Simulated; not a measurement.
**Geometry relaxation, with input and output: C₁₁O (part 1 of 3)**

System: C₁₁O (slab, 12 atoms in the cell).
Method: DFT PBE+D3(BJ), scalar-relativistic, plane waves, PAW, no spin polarisation.

The structure derives from an entry of the Crystallography Open Database. The input holds or restrains some coordinates. It belongs to a series of runs on one base structure; here: CO put at a top C site.

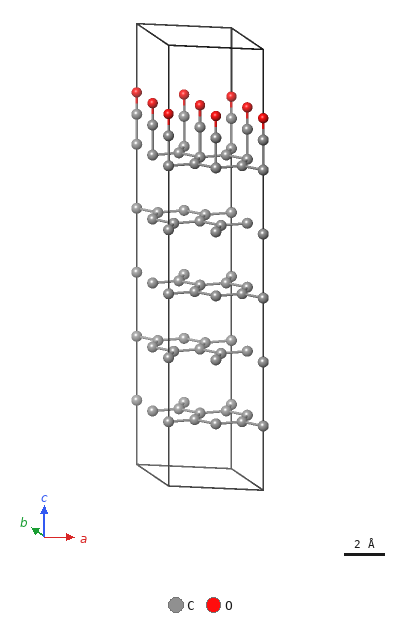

The starting structure (ball-and-stick view of the 2 × 2 repeat of the cell, with the vacuum cut short, seen slightly off an axis). An atom can appear more than once, as a periodic image.

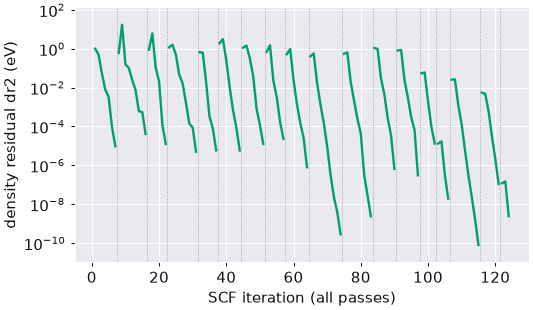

Convergence of the self-consistent field: density residual dr2 against the SCF iteration. The dotted lines part the SCF passes of the relaxation: geometry steps, rejected trials and re-solves on a re-selected basis. The 18 passes take 3 to 10 iterations each, 124 in all.

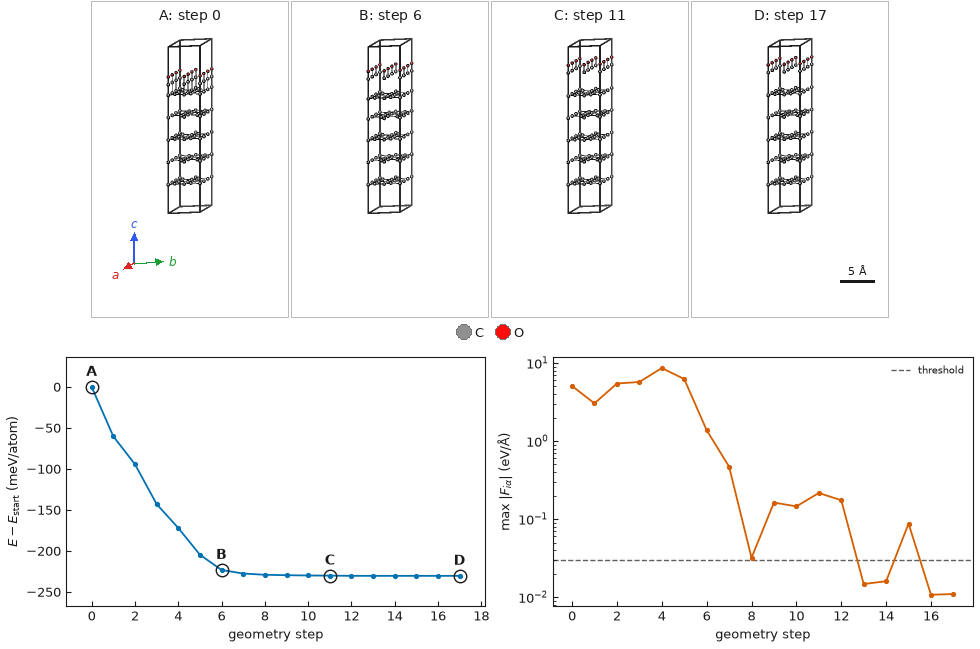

Frames of the restrained relaxation (ball-and-stick view of the 3 × 2 repeat of the cell, with the vacuum cut short, seen slightly off an axis) above the curves, on which the letters mark them (the first geometry is step 0 here and step 1 in the log).

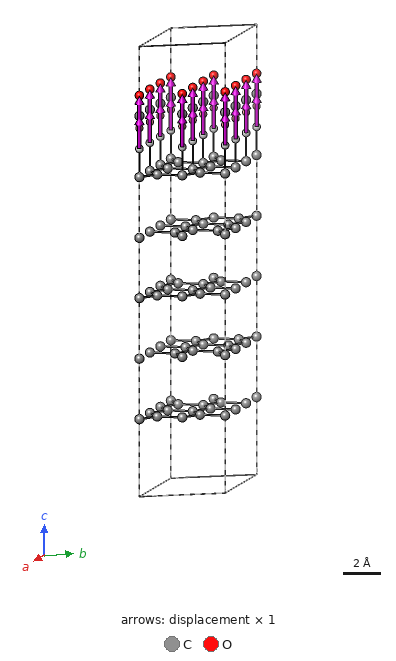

Start (faint) and end (solid) with the displacements as pink arrows, at true length (ball-and-stick view of the 3 × 2 repeat of the cell, with the vacuum cut short, seen slightly off an axis). The atom that moves furthest is C11 (1.84 Å). Largest moves by element: C 1.84 Å, O 1.82 Å. The cell stays as it was. Among the contacts that change: C9–C11 1.580 → 3.413 Å, C11–O12 1.150 → 1.134 Å. Near contacts open: C9–C11 (1.58 → 3.41 Å). Over 17 geometry steps the energy falls by 230 meV per atom. The largest force component goes from 5.1 to 0.011 eV/Å. (Atoms are counted from 1 in the order of the input.)

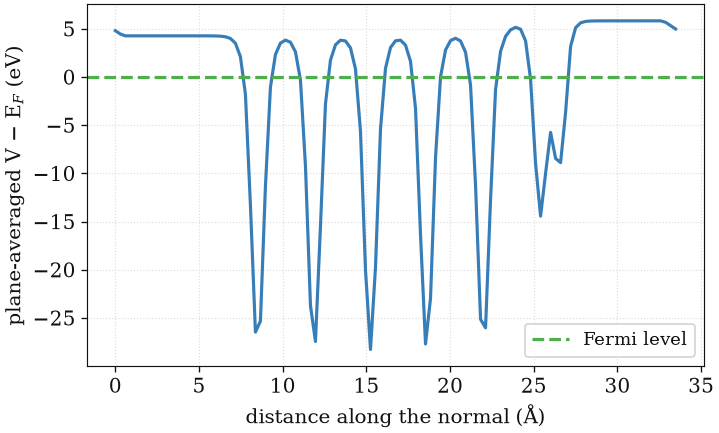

Plane average of the electrostatic potential energy of an electron across the cell, from the Fermi level. The vacuum level lies 5.83 eV above the Fermi level on the upper side and 4.27 eV on the lower.

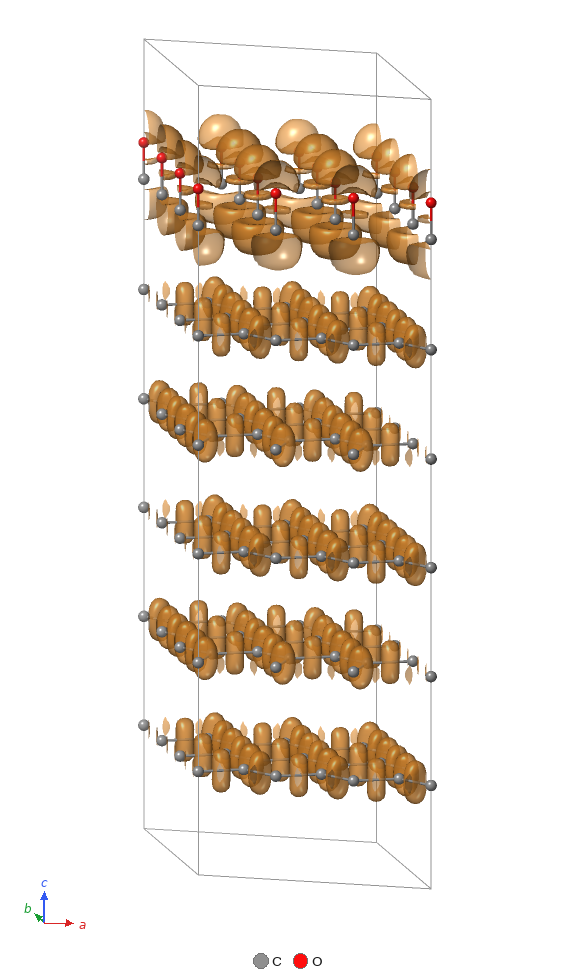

Isosurface of the electron localisation function at 0.8 (orange), seen slightly off an axis. Core shells and regions of very low density are left out. Sticks mark near contacts. Along the contacts the grid gives the following. C–O (1.13 Å): the ELF peaks at about 0.85 between the atoms (inside overlapping PAW spheres, so only a guide) (a multiple bond by its length, whose ELF region spreads away from the axis). C–C (1.42 Å): the ELF peaks at about 0.95 between the atoms (localised, shared-pair bonding). The fields are those of the smooth PAW valence density.

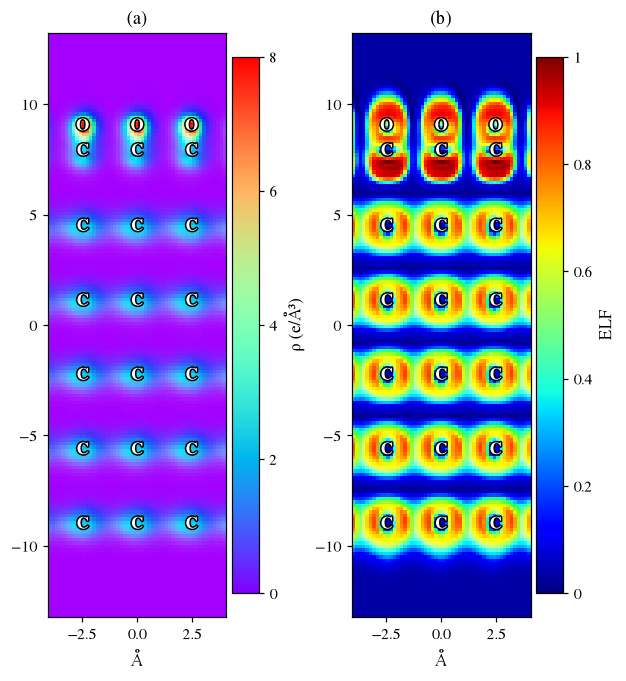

(a) valence charge density (pseudo); (b) electron localisation function on the (100) plane of the calculation cell, a cut from vacuum to vacuum. Atoms in the plane: C and O. C–O (1.13 Å): ρ at the midpoint is about 4.1 e/Å³; the ELF peaks at about 0.85 between the atoms (inside overlapping PAW spheres, so only a guide) (a multiple bond by its length, whose ELF region spreads away from the axis). The density dies away to nearly zero in the vacuum.

The input that produced these results follows, with the program's output.

**Input file**
```yaml
crystal:
  lattice:
    - [2.4649796649, 0.0, 0.0]
    - [-1.2324898325, 2.1347350096, 0.0]
    - [0.0, 0.0, 33.6268653246]
  atoms:
    - { symbol: C, position: [0.0, 0.0, 0.2527740886] }
    - { symbol: C, position: [0.6666666667, 0.3333333333, 0.2527740816] }
    - { symbol: C, position: [0.0, 0.0, 0.3529682709] }
    - { symbol: C, position: [0.3333333333, 0.6666666667, 0.3529682639] }
    - { symbol: C, position: [0.0, 0.0, 0.4531624531] }
    - { symbol: C, position: [0.6666666667, 0.3333333333, 0.453162446] }
    - { symbol: C, position: [0.0, 0.0, 0.5533566353] }
    - { symbol: C, position: [0.3333333333, 0.6666666667, 0.5533566283] }
    - { symbol: C, position: [0.0, 0.0, 0.6535508175] }
    - { symbol: C, position: [0.6666666667, 0.3333333333, 0.6535508106] }
    - { symbol: C, position: [0.0, 0.0, 0.7005370586] }
    - { symbol: O, position: [0.0, 0.0, 0.7347359049] }
basis:
  ecutwfc: 420
kpoints:
  mp_grid: { grid: [12, 12, 1] }
hamiltonian:
  xc: pbe
  dispersion: d3bj
scf:
  occupations: { method: gaussian, width: 0.1 }
output:
  forces: true
  eigenvalues: true
  write_density: true
  write_potential: true
  elf: true
  volumetric_format: npy
relax:
  adjacent_minimum: "off"
  f_tol: 0.03
  max_steps: 70
  constraints: [{ sites: [0, 1, 2, 3] }]
efield:
  axis: 3
  dipole_correction: true
  ramp_width: 0.04
```

Command:
```bash
dft run input.yaml --threads 1 --pin off --max-ram 2560MiB --backend cpu --events-out ev --progress --plain --runs-dir out
```

**The program's output**
```
Engine: dft, x86_64-unknown-linux-gnu
Pseudopotentials: kind: paw
Pseudopotential: C, paw, valence charge 4, recommended cutoff 420 eV (normal), C.paw
Pseudopotential: O, paw, valence charge 6, recommended cutoff 420 eV (normal), O.paw
Functional definition: PBE
  parameter kappa = 0.804
  parameter beta = 0.06672455060314922
  exchange = pbe_x(kappa = kappa, mu = beta*pi^2/3)
  correlation = pbe_c(beta = beta)
Crystal: 12 atoms, lattice volume = 176.947 Å³
Basis set: ecut = 420 eV, 3335 PW (Γ), exchange–correlation on 36×36×450 points (8 copies of the dense FFT grid, shifted against one another)
Bands: 37, of which v1, the nominal top of the filled ones, is band 25 counted from 1 (24 counted from 0)
Symmetry: 6 space group operations
Space group: P3m1 (ITA 156), of the structure as read, at distance tolerance 5.6e-5 Å
k-points: 19 of 144 (time reversal used)
Non-local potential: C, projectors of the file, l = 0: 2, l = 1: 2, l = 2: 1
Non-local potential: O, projectors of the file, l = 0: 2, l = 1: 2, l = 2: 1
PAW form: soft (Blöchl's): semilocal exchange-correlation on the pseudo side does not see the compensation charge
PAW one-centre angular grid: C, 110 points (default); XC on 64 Gauss nodes
PAW one-centre angular grid: O, 110 points (default); XC on 64 Gauss nodes
Initial density: superposition of atomic densities (neutral atoms: chi_scale 0, normalization atom), corrected by the library's trained network
Initial wavefunctions: pseudopotential atomic-orbital guess
Functional: x = pbe(κ = 0.804, μ = 0.2195149727645171), c = pbe(β = 0.06672455060314922)
SCF iter   1: F=—  HF=-3323.611319 eV  |F-HF|=—  |Δ(HF+E_count)|=         —  Δρ=1.24e-2  dr2=9.94e-1  ethr=1.77e-3  p=-0.083 e·Å  D=-8.51e-2 V/Å  ΔV_dip=2.86 eV  dr2_dipole=4.10e-1  V_vac-E_F(+/−)=7.24/4.38 eV  ⟨swp⟩=12.3  Hψ=4599  notcnv=0  defer=28
efield: sawtooth ramp at fractional position 0.9738 (placed from the atoms, in the widest stretch of the axis that holds none; the zero of the levels goes with the place), width 0.0400; the density the first Hamiltonian is built on has a dipole p = -0.083 e·Å; the dipole correction subtracts the counter field D = -8.51e-2 V/Å, which shifts the + side's vacuum level by +2.86 eV against the − side's; the planar-averaged density in the ramp window peaks in size at 3.1e-5 e/Å³
preconditioner: auto → LDOS  [metal: Δε(μ)=0.089 eV  Ē_g=15.453 eV  σ=0.100 eV  W_gap=0.47  n_scr=22 (ndim 8)  ℏωp=19.7 eV  f_vac=0.431  D(μ)=1.39/eV (n_scr^D=12)  β→1.0]
SCF iter   2: F=—  HF=-3323.566301 eV  |F-HF|=—  |Δ(HF+E_count)|=   4.50e-2  Δρ=1.00e-2  dr2=5.00e-1  ethr=1.77e-3  p=-0.023 e·Å  D=-2.35e-2 V/Å  ΔV_dip=0.79 eV  dr2_dipole=2.33e-1  V_vac-E_F(+/−)=4.98/4.19 eV  ⟨swp⟩=3.6  Hψ=1392  notcnv=0  defer=76
SCF iter   3: F=—  HF=-3323.520374 eV  |F-HF|=—  |Δ(HF+E_count)|=   4.59e-2  Δρ=3.30e-3  dr2=5.32e-2  ethr=1.00e-3  p=-0.044 e·Å  D=-4.55e-2 V/Å  ΔV_dip=1.53 eV  dr2_dipole=5.65e-3  V_vac-E_F(+/−)=5.91/4.38 eV  ⟨swp⟩=3.2  Hψ=1312  notcnv=0  defer=73
SCF iter   4: F=—  HF=-3323.514253 eV  |F-HF|=—  |Δ(HF+E_count)|=   6.12e-3  Δρ=8.88e-4  dr2=7.92e-3  ethr=1.06e-4  p=-0.044 e·Å  D=-4.52e-2 V/Å  ΔV_dip=1.52 eV  dr2_dipole=1.94e-3  V_vac-E_F(+/−)=5.80/4.28 eV  ⟨swp⟩=2.2  Hψ=911  notcnv=0  defer=73
SCF iter   5: F=—  HF=-3323.514377 eV  |F-HF|=—  |Δ(HF+E_count)|=   1.24e-4  Δρ=8.56e-4  dr2=3.33e-3  ethr=1.58e-5  p=-0.041 e·Å  D=-4.24e-2 V/Å  ΔV_dip=1.43 eV  dr2_dipole=1.41e-3  V_vac-E_F(+/−)=5.70/4.27 eV  ⟨swp⟩=2.1  Hψ=778  notcnv=0  defer=73
SCF iter   6: F=—  HF=-3323.514125 eV  |F-HF|=—  |Δ(HF+E_count)|=   2.53e-4  Δρ=1.56e-4  dr2=9.34e-5  ethr=6.66e-6  p=-0.043 e·Å  D=-4.37e-2 V/Å  ΔV_dip=1.47 eV  dr2_dipole=5.90e-6  V_vac-E_F(+/−)=5.74/4.28 eV  ⟨swp⟩=2.0  Hψ=741  notcnv=0  defer=73
SCF iter   7: F=-3323.514141 eV  HF=-3323.514145 eV  |F-HF|=3.44e-6  |Δ(HF+E_count)|=   2.02e-5  Δρ=6.76e-5  dr2=9.44e-6  ethr=4.50e-8  p=-0.043 e·Å  D=-4.35e-2 V/Å  ΔV_dip=1.46 eV  dr2_dipole=2.31e-6  V_vac-E_F(+/−)=5.74/4.28 eV  ⟨swp⟩=42.4  Hψ=9328  notcnv=0
SCF 1 converged in 7 iterations: F = -3323.514141 eV  dr2 = 9.44e-6
  greatest PAW one-centre occupation: 0.897 electrons in one spin orbital (limit 2), on the O atom at site 11 (counted from 0), in its partial waves of l = 0
relax step   1: F+E_penalty+E_count = -3323.51414135 eV  Δ(F+E_penalty+E_count) = +0.000e0 eV  max|allowed force component| = 5.068e0 eV/Å  Δτ_max = 0.0000 Å  (7 SCF iters, dr2 threshold 2.25e-5 eV, accepted)
Initial density: handed on by an earlier stage of this run
Initial wavefunctions: those handed on with the density
iter 1 solved again at ethr=1.15e-3 eV; its pass at ethr=3.10e-3 eV (dr2=5.73e-1 eV) is discarded
```

The PBE+D3(BJ) relaxation behind this (12 atoms in its input) took 4.3 min of wall time on one thread of AMD EPYC 7R43 (Zen 3), with a peak memory of 0.47 GiB. The host was shared, and the program was a development build.
